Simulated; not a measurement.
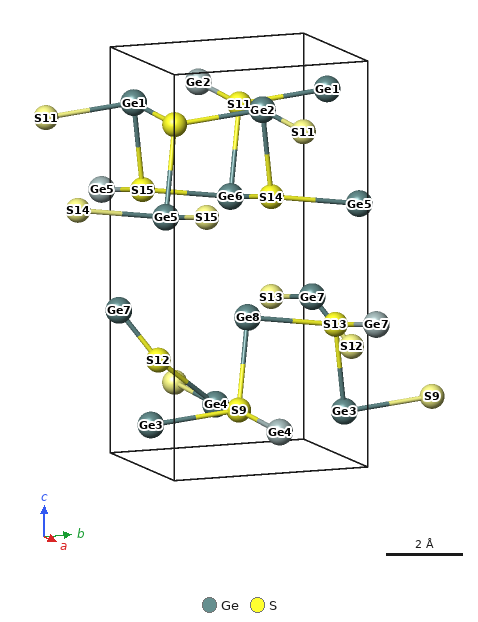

**Figure 1.** The input geometry (ball-and-stick view of the cell of the calculation, seen slightly off an axis; neighbours outside the cell are drawn fainter; atoms are numbered from 1 in the order of the input). Near neighbours in the crystal (not all of them lie inside the picture): Ge has 3 S at 2.46 Å; Ge has 2 S at 1.70 to 2.46 Å; S has 3 Ge at 2.46 Å; S has 2 Ge at 1.70 to 2.37 Å.

**Geometry relaxation, with input and output: Ge$_{8}$S$_{7}$ (charge +2) (part 1 of 3)**

The run: geometry relaxation of Ge$_{8}$S$_{7}$ (defect cell, 15 atoms in the cell, total charge +2). Method and program: DFT PBE, scalar-relativistic, plane waves, PAW, no spin polarisation.

The structure derives from an entry of the Crystallography Open Database. It belongs to a series of runs on one base structure; here: atom 12 (S) set half-way to the vacancy, atoms relaxed in the symmetry of that start. Figures and captions count atoms from 1; the log counts them from 0 in places.

## What the program printed
```
Warning: output.stress: scf.convergence.dr2_threshold = 1e-7 eV (the SCF's general default) is looser than the 1.5e-9 eV advised for a printed stress (1e-10 eV for each atom of the cell: 15). What an SCF threshold leaves in a stress goes as its square root, and in the free energy as the threshold itself, and one threshold admits the most on a small cell: of the crystals measured, under no hybrid functional and no lock of the moments, on runs that ended without the residual-converged pass, on stresses that held no estimate of that error, the worst erred by over 100 MPa in a component at 1e-7 eV an atom and by under 5 at 1e-10. Every solve of this run answers to scf.convergence.dr2_threshold, and the tensor of one is reported: a single SCF on the reported geometry and on this run's grids (its basis.xc_grid and basis.ecutrho_ratio typed), with scf.convergence.dr2_threshold at 1.5e-9 eV or tighter, prints it and tightens no other solve. Else set scf.convergence.dr2_threshold to 1.5e-9 eV or tighter. The threshold is an SCF's pass mark: one that does not reach it within its budget of iterations ends unconverged, or closes short of it on a stop that the run arms, and scf.convergence.dr2_threshold's page says what that costs each kind of run
Engine: dft, aarch64-unknown-linux-gnu
Pseudopotentials: kind: paw
Pseudopotential: Ge, paw, valence charge 14, recommended cutoff 420 eV (normal), Ge.paw
Pseudopotential: S, paw, valence charge 6, recommended cutoff 420 eV (normal), S.paw
Functional definition: PBE
  parameter kappa = 0.804
  parameter beta = 0.06672455060314922
  exchange = pbe_x(kappa = kappa, mu = beta*pi^2/3)
  correlation = pbe_c(beta = beta)
Crystal: 15 atoms, lattice volume = 351.949 Å³
Basis set: ecut = 420 eV, 6903 PW (Γ), exchange–correlation on 80×80×150 points (8 copies of the dense FFT grid, shifted against one another)
Bands: 92, of which v1, the nominal top of the filled ones, is band 76 counted from 1 (75 counted from 0)
Symmetry: 1 space group operations
Space group: P1 (ITA 1), of the structure as read, at distance tolerance 7.1e-5 Å
k-points: 20 of 32 (time reversal used)
Non-local potential: Ge, projectors of the file, l = 0: 2, l = 1: 2, l = 2: 3, l = 3: 1
Non-local potential: S, projectors of the file, l = 0: 2, l = 1: 2, l = 2: 2
PAW form: soft (Blöchl's): semilocal exchange-correlation on the pseudo side does not see the compensation charge
PAW one-centre angular grid: Ge, 590 points (default); XC on 64 Gauss nodes
PAW one-centre angular grid: S, 110 points (default); XC on 64 Gauss nodes
Initial density: superposition of atomic densities (neutral atoms scaled as one to the charged cell's electrons: chi_scale 0, normalization atom), corrected by the library's trained network
Initial wavefunctions: pseudopotential atomic-orbital guess
Functional: x = pbe(κ = 0.804, μ = 0.2195149727645171), c = pbe(β = 0.06672455060314922)
SCF iter   1: F=—  HF=-40686.418057 eV  |F-HF|=—  |Δ(HF+E_count)|=         —  Δρ=3.73e-2  dr2=5.24e0  ethr=1.77e-3  ⟨swp⟩=6.0  Hψ=6755  notcnv=0  defer=18
preconditioner: auto → Resta (q_TF=auto, 2.372 Å⁻¹)  ε∞=5.0  [insulator: Δε(μ)=0.521 eV  Ē_g=8.436 eV  σ=0.050 eV  W_gap=1.00  n_scr=84 (ndim 8)  ℏωp=16.8 eV  f_vac=0.026  D(μ)=0.00/eV (n_scr^D=0)  ε∞_Penn≈5.0]
SCF iter   2: F=—  HF=-40684.725815 eV  |F-HF|=—  |Δ(HF+E_count)|=    1.69e0  Δρ=1.46e-2  dr2=8.82e-1  ethr=1.77e-3  ⟨swp⟩=2.4  Hψ=3747  notcnv=0  defer=222
SCF iter   3: F=—  HF=-40684.338233 eV  |F-HF|=—  |Δ(HF+E_count)|=   3.88e-1  Δρ=5.86e-3  dr2=1.35e-1  ethr=5.80e-4  ⟨swp⟩=3.4  Hψ=3247  notcnv=0  defer=222
SCF iter   4: F=—  HF=-40684.292585 eV  |F-HF|=—  |Δ(HF+E_count)|=   4.56e-2  Δρ=1.27e-3  dr2=1.01e-2  ethr=8.90e-5  ⟨swp⟩=2.0  Hψ=3285  notcnv=0  defer=222
SCF iter   5: F=—  HF=-40684.295733 eV  |F-HF|=—  |Δ(HF+E_count)|=   3.15e-3  Δρ=5.16e-4  dr2=2.17e-3  ethr=6.67e-6  ⟨swp⟩=2.0  Hψ=3138  notcnv=0  defer=222
SCF iter   6: F=—  HF=-40684.297100 eV  |F-HF|=—  |Δ(HF+E_count)|=   1.37e-3  Δρ=2.24e-4  dr2=5.89e-4  ethr=1.43e-6  ⟨swp⟩=2.0  Hψ=3349  notcnv=0  defer=222
SCF iter   7: F=—  HF=-40684.297273 eV  |F-HF|=—  |Δ(HF+E_count)|=   1.73e-4  Δρ=8.57e-5  dr2=5.69e-5  ethr=3.88e-7  ⟨swp⟩=2.1  Hψ=3308  notcnv=0  defer=218
SCF iter   8: F=—  HF=-40684.297322 eV  |F-HF|=—  |Δ(HF+E_count)|=   4.90e-5  Δρ=4.22e-5  dr2=1.70e-5  ethr=6.58e-9  ⟨swp⟩=16.6  Hψ=18411  notcnv=0
SCF iter   9: F=-40684.297329 eV  HF=-40684.297328 eV  |F-HF|=1.06e-6  |Δ(HF+E_count)|=   6.25e-6  Δρ=1.56e-5  dr2=1.71e-6  ethr=6.58e-9  ⟨swp⟩=11.1  Hψ=16128  notcnv=0
SCF 1 converged in 9 iterations: F = -40684.297329 eV  dr2 = 1.71e-6
  greatest PAW one-centre occupation: 0.999 electrons in one spin orbital (limit 2), on the Ge atom at site 6 (counted from 0), in its partial waves of l = 2
relax step   1: F+E_penalty+E_count = -40684.29732948 eV  Δ(F+E_penalty+E_count) = +0.000e0 eV  max|allowed force component| = 1.694e1 eV/Å  Δτ_max = 0.0000 Å  (9 SCF iters, dr2 threshold 1.00e-5 eV, accepted)
Initial density: handed on by an earlier stage of this run
Initial wavefunctions: those handed on with the density
iter 1 solved again at ethr=7.20e-4 eV; its pass at ethr=3.10e-3 eV (dr2=1.09e0 eV) is discarded
SCF iter   1: F=—  HF=-40688.562096 eV  |F-HF|=—  |Δ(HF+E_count)|=         —  Δρ=1.59e-2  dr2=1.10e0  ethr=7.20e-4  ⟨swp⟩=1.0  Hψ=6832  notcnv=0  defer=183
preconditioner: auto → Resta (q_TF=auto, 2.372 Å⁻¹)  ε∞=5.0  [insulator: Δε(μ)=0.506 eV  Ē_g=8.431 eV  σ=0.050 eV  W_gap=1.00  n_scr=84 (ndim 8)  ℏωp=16.8 eV  f_vac=0.040  D(μ)=0.00/eV (n_scr^D=0)  ε∞_Penn≈5.0]
SCF iter   2: F=—  HF=-40688.309133 eV  |F-HF|=—  |Δ(HF+E_count)|=   2.53e-1  Δρ=6.99e-3  dr2=1.34e-1  ethr=7.20e-4  ⟨swp⟩=2.9  Hψ=2498  notcnv=0  defer=183
SCF iter   3: F=—  HF=-40688.276121 eV  |F-HF|=—  |Δ(HF+E_count)|=   3.30e-2  Δρ=1.57e-3  dr2=8.44e-3  ethr=8.81e-5  ⟨swp⟩=2.2  Hψ=3467  notcnv=0  defer=205
SCF iter   4: F=—  HF=-40688.276526 eV  |F-HF|=—  |Δ(HF+E_count)|=   4.05e-4  Δρ=5.03e-4  dr2=1.27e-3  ethr=5.56e-6  ⟨swp⟩=2.0  Hψ=3282  notcnv=0  defer=205
SCF iter   5: F=—  HF=-40688.276889 eV  |F-HF|=—  |Δ(HF+E_count)|=   3.63e-4  Δρ=1.77e-4  dr2=2.28e-4  ethr=8.37e-7  ⟨swp⟩=2.0  Hψ=3155  notcnv=0  defer=205
SCF iter   6: F=-40688.276910 eV  HF=-40688.276894 eV  |F-HF|=1.56e-5  |Δ(HF+E_count)|=   4.91e-6  Δρ=7.12e-5  dr2=3.02e-5  ethr=6.58e-8  ⟨swp⟩=14.4  Hψ=15656  notcnv=0
SCF 2 converged in 6 iterations: F = -40688.276910 eV  dr2 = 3.02e-5
[... from here on the iterations of each SCF are left out, up to the last one ...]
relax step   2: F+E_penalty+E_count = -40688.27690967 eV  Δ(F+E_penalty+E_count) = -3.980e0 eV  max|allowed force component| = 3.180e0 eV/Å  Δτ_max = 0.1972 Å  (6 SCF iters, dr2 threshold 1.00e-4 eV, accepted)
preconditioner: auto → Resta (q_TF=auto, 2.372 Å⁻¹)  ε∞=2.8  [insulator: Δε(μ)=0.728 eV  Ē_g=18.426 eV  σ=0.050 eV  W_gap=1.00  n_scr=84 (ndim 8)  ℏωp=24.4 eV  f_vac=0.047  D(μ)=0.00/eV (n_scr^D=0)  ε∞_Penn≈2.8]
SCF 3 converged in 7 iterations: F = -40688.985011 eV  dr2 = 6.12e-6
relax step   3: F+E_penalty+E_count = -40688.98501059 eV  Δ(F+E_penalty+E_count) = -7.081e-1 eV  max|allowed force component| = 1.069e0 eV/Å  Δτ_max = 0.1935 Å  (7 SCF iters, dr2 threshold 1.00e-4 eV, accepted)
preconditioner: auto → Resta (q_TF=auto, 2.372 Å⁻¹)  ε∞=2.7  [insulator: Δε(μ)=0.839 eV  Ē_g=18.450 eV  σ=0.050 eV  W_gap=1.00  n_scr=84 (ndim 8)  ℏωp=24.4 eV  f_vac=0.053  D(μ)=0.00/eV (n_scr^D=0)  ε∞_Penn≈2.7]
SCF 4 converged in 6 iterations: F = -40689.282925 eV  dr2 = 4.63e-5
relax step   4: F+E_penalty+E_count = -40689.28292508 eV  Δ(F+E_penalty+E_count) = -2.979e-1 eV  max|allowed force component| = 6.106e-1 eV/Å  Δτ_max = 0.1949 Å  (6 SCF iters, dr2 threshold 7.14e-5 eV, accepted)
preconditioner: auto → Resta (q_TF=auto, 2.372 Å⁻¹)  ε∞=2.7  [insulator: Δε(μ)=0.831 eV  Ē_g=18.500 eV  σ=0.050 eV  W_gap=1.00  n_scr=84 (ndim 8)  ℏωp=24.4 eV  f_vac=0.063  D(μ)=0.00/eV (n_scr^D=0)  ε∞_Penn≈2.7]
SCF 5 converged in 7 iterations: F = -40689.501842 eV  dr2 = 9.87e-6
relax step   5: F+E_penalty+E_count = -40689.50184227 eV  Δ(F+E_penalty+E_count) = -2.189e-1 eV  max|allowed force component| = 4.358e-1 eV/Å  Δτ_max = 0.1951 Å  (7 SCF iters, dr2 threshold 4.21e-5 eV, accepted)
preconditioner: auto → Resta (q_TF=auto, 2.372 Å⁻¹)  ε∞=2.7  [insulator: Δε(μ)=0.824 eV  Ē_g=18.511 eV  σ=0.050 eV  W_gap=1.00  n_scr=84 (ndim 8)  ℏωp=24.4 eV  f_vac=0.069  D(μ)=0.00/eV (n_scr^D=0)  ε∞_Penn≈2.7]
SCF 6 converged in 6 iterations: F = -40689.606254 eV  dr2 = 3.43e-5
relax step   6: F+E_penalty+E_count = -40689.60625378 eV  Δ(F+E_penalty+E_count) = -1.044e-1 eV  max|allowed force component| = 4.340e-1 eV/Å  Δτ_max = 0.1947 Å  (6 SCF iters, dr2 threshold 6.20e-5 eV, accepted)
preconditioner: auto → Resta (q_TF=auto, 2.372 Å⁻¹)  ε∞=2.7  [insulator: Δε(μ)=0.788 eV  Ē_g=18.468 eV  σ=0.050 eV  W_gap=1.00  n_scr=84 (ndim 8)  ℏωp=24.4 eV  f_vac=0.067  D(μ)=0.00/eV (n_scr^D=0)  ε∞_Penn≈2.7]
SCF 7 converged in 6 iterations: F = -40689.677235 eV  dr2 = 2.10e-5
relax step   7: F+E_penalty+E_count = -40689.67723520 eV  Δ(F+E_penalty+E_count) = -7.098e-2 eV  max|allowed force component| = 2.581e-1 eV/Å  Δτ_max = 0.1883 Å  (6 SCF iters, dr2 threshold 9.60e-5 eV, accepted)
preconditioner: auto → Resta (q_TF=auto, 2.372 Å⁻¹)  ε∞=2.7  [insulator: Δε(μ)=0.846 eV  Ē_g=18.488 eV  σ=0.050 eV  W_gap=1.00  n_scr=84 (ndim 8)  ℏωp=24.4 eV  f_vac=0.066  D(μ)=0.00/eV (n_scr^D=0)  ε∞_Penn≈2.7]
SCF 8 converged in 6 iterations: F = -40689.720733 eV  dr2 = 2.26e-5
relax step   8: F+E_penalty+E_count = -40689.72073349 eV  Δ(F+E_penalty+E_count) = -4.350e-2 eV  max|allowed force component| = 2.051e-1 eV/Å  Δτ_max = 0.2000 Å  (6 SCF iters, dr2 threshold 2.36e-5 eV, accepted)
preconditioner: auto → Resta (q_TF=auto, 2.372 Å⁻¹)  ε∞=2.7  [insulator: Δε(μ)=0.852 eV  Ē_g=18.479 eV  σ=0.050 eV  W_gap=1.00  n_scr=84 (ndim 8)  ℏωp=24.4 eV  f_vac=0.065  D(μ)=0.00/eV (n_scr^D=0)  ε∞_Penn≈2.7]
SCF 9 converged in 7 iterations: F = -40689.717944 eV  dr2 = 3.80e-6
relax step   9: F+E_penalty+E_count = -40689.71794400 eV  Δ(F+E_penalty+E_count) = +2.789e-3 eV  max|allowed force component| = 1.533e-1 eV/Å  Δτ_max = 0.2000 Å  (7 SCF iters, dr2 threshold 1.49e-5 eV, rejected (line search))
preconditioner: auto → Resta (q_TF=auto, 2.372 Å⁻¹)  ε∞=2.7  [insulator: Δε(μ)=0.890 eV  Ē_g=18.466 eV  σ=0.050 eV  W_gap=1.00  n_scr=84 (ndim 8)  ℏωp=24.4 eV  f_vac=0.063  D(μ)=0.00/eV (n_scr^D=0)  ε∞_Penn≈2.7]
SCF 10 converged in 9 iterations: F = -40689.735222 eV  dr2 = 1.05e-8
relax step  10: F+E_penalty+E_count = -40689.73522151 eV  Δ(F+E_penalty+E_count) = -1.449e-2 eV  max|allowed force component| = 8.980e-2 eV/Å  Δτ_max = 0.0966 Å  (9 SCF iters, accepted)
preconditioner: auto → Resta (q_TF=auto, 2.372 Å⁻¹)  ε∞=2.7  [insulator: Δε(μ)=0.902 eV  Ē_g=18.486 eV  σ=0.050 eV  W_gap=1.00  n_scr=84 (ndim 8)  ℏωp=24.4 eV  f_vac=0.062  D(μ)=0.00/eV (n_scr^D=0)  ε∞_Penn≈2.7]
SCF 11 converged in 7 iterations: F = -40689.725170 eV  dr2 = 1.30e-6
relax step  11: F+E_penalty+E_count = -40689.72516987 eV  Δ(F+E_penalty+E_count) = +1.005e-2 eV  max|allowed force component| = 1.141e-1 eV/Å  Δτ_max = 0.0879 Å  (7 SCF iters, dr2 threshold 1.55e-6 eV, rejected (line search))
preconditioner: auto → Resta (q_TF=auto, 2.372 Å⁻¹)  ε∞=2.7  [insulator: Δε(μ)=0.880 eV  Ē_g=18.462 eV  σ=0.050 eV  W_gap=1.00  n_scr=84 (ndim 8)  ℏωp=24.4 eV  f_vac=0.063  D(μ)=0.00/eV (n_scr^D=0)  ε∞_Penn≈2.7]
SCF 12 converged in 9 iterations: F = -40689.737404 eV  dr2 = 1.35e-8
relax step  12: F+E_penalty+E_count = -40689.73740382 eV  Δ(F+E_penalty+E_count) = -2.182e-3 eV  max|allowed force component| = 3.548e-2 eV/Å  Δτ_max = 0.0251 Å  (9 SCF iters, accepted)
SCF iter   1: F=—  HF=-40689.739191 eV  |F-HF|=—  |Δ(HF+E_count)|=         —  Δρ=1.28e-3  dr2=3.32e-3  ethr=2.34e-5  ⟨swp⟩=2.0  Hψ=3109  notcnv=0  defer=191
preconditioner: auto → Resta (q_TF=auto, 2.372 Å⁻¹)  ε∞=2.7  [insulator: Δε(μ)=0.911 eV  Ē_g=18.450 eV  σ=0.050 eV  W_gap=1.00  n_scr=84 (ndim 8)  ℏωp=24.4 eV  f_vac=0.063  D(μ)=0.00/eV (n_scr^D=0)  ε∞_Penn≈2.7]
SCF iter   2: F=—  HF=-40689.738273 eV  |F-HF|=—  |Δ(HF+E_count)|=   9.18e-4  Δρ=5.65e-4  dr2=5.15e-4  ethr=2.18e-6  ⟨swp⟩=2.0  Hψ=2323  notcnv=0  defer=191
SCF iter   3: F=—  HF=-40689.738210 eV  |F-HF|=—  |Δ(HF+E_count)|=   6.28e-5  Δρ=1.40e-4  dr2=2.36e-4  ethr=3.39e-7  ⟨swp⟩=2.0  Hψ=3169  notcnv=0  defer=191
SCF iter   4: F=—  HF=-40689.738189 eV  |F-HF|=—  |Δ(HF+E_count)|=   2.03e-5  Δρ=6.00e-5  dr2=1.59e-5  ethr=1.56e-7  ⟨swp⟩=2.0  Hψ=2028  notcnv=0  defer=191
SCF iter   5: F=—  HF=-40689.738062 eV  |F-HF|=—  |Δ(HF+E_count)|=   1.28e-4  Δρ=1.75e-5  dr2=1.69e-6  ethr=1.05e-8  ⟨swp⟩=2.0  Hψ=3169  notcnv=0  defer=191
SCF iter   6: F=—  HF=-40689.738062 eV  |F-HF|=—  |Δ(HF+E_count)|=   3.31e-8  Δρ=5.46e-6  dr2=1.12e-7  ethr=1.11e-9  ⟨swp⟩=2.0  Hψ=3169  notcnv=0  defer=191
SCF iter   7: F=-40689.738062 eV  HF=-40689.738062 eV  |F-HF|=1.81e-8  |Δ(HF+E_count)|=   7.71e-8  Δρ=1.82e-6  dr2=1.62e-8  ethr=6.58e-11  ⟨swp⟩=12.4  Hψ=11784  notcnv=0
SCF 13 converged in 7 iterations: F = -40689.738062 eV  dr2 = 1.62e-8
relax step  13: F+E_penalty+E_count = -40689.73806184 eV  Δ(F+E_penalty+E_count) = -6.580e-4 eV  max|allowed force component| = 1.759e-2 eV/Å  Δτ_max = 0.0203 Å  (7 SCF iters, accepted)
```

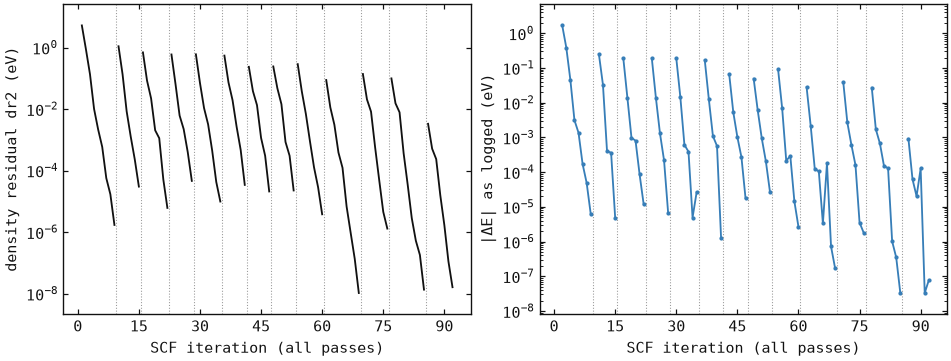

**Figure 2.** Convergence of the self-consistent field: density residual dr2 and size of the energy change against the SCF iteration. The dotted lines part the SCF passes of the relaxation: geometry steps, rejected trials and re-solves on a re-selected basis. The 13 passes take 6 to 9 iterations each, 92 in all.

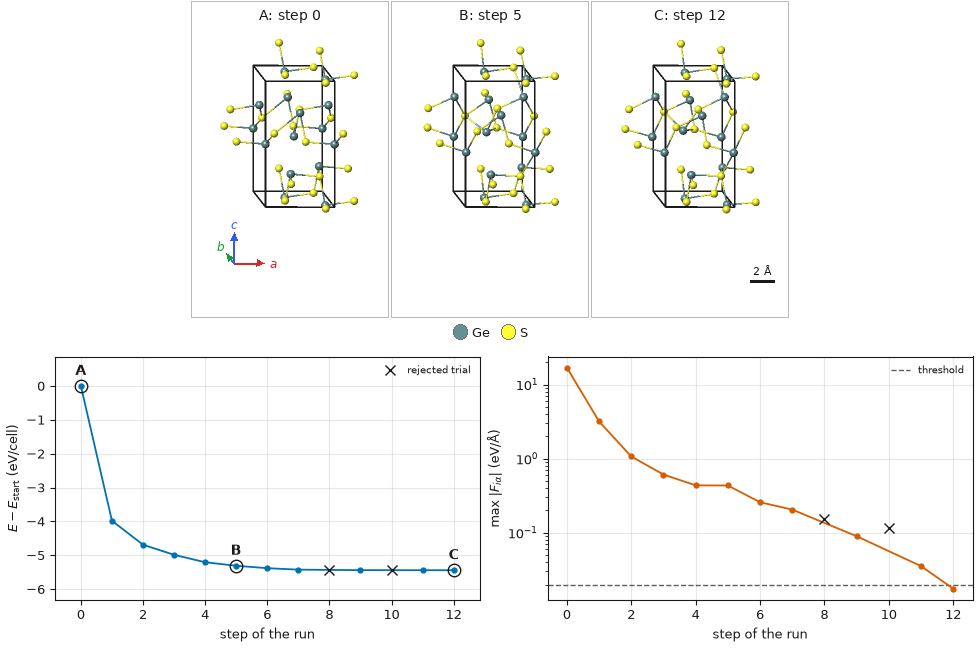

**Figure 3.** Frames of the relaxation (ball-and-stick view of the cell of the calculation (origin shifted), with bonded neighbours outside it, seen slightly off an axis) above the curves, on which the letters mark them (the first geometry is step 0 here and step 1 in the log).

Timing: the PBE relaxation behind this (15 atoms in its input) took 4.7 min of wall time on 4 threads of Arm Neoverse V1, with a peak memory of 1.2 GiB. Launch command: `dft run input.yaml --threads 4 --pin off --max-ram 9216MiB --backend cpu --events-out ev --progress --plain --runs-dir out`. The host was shared, and the program was a development build.
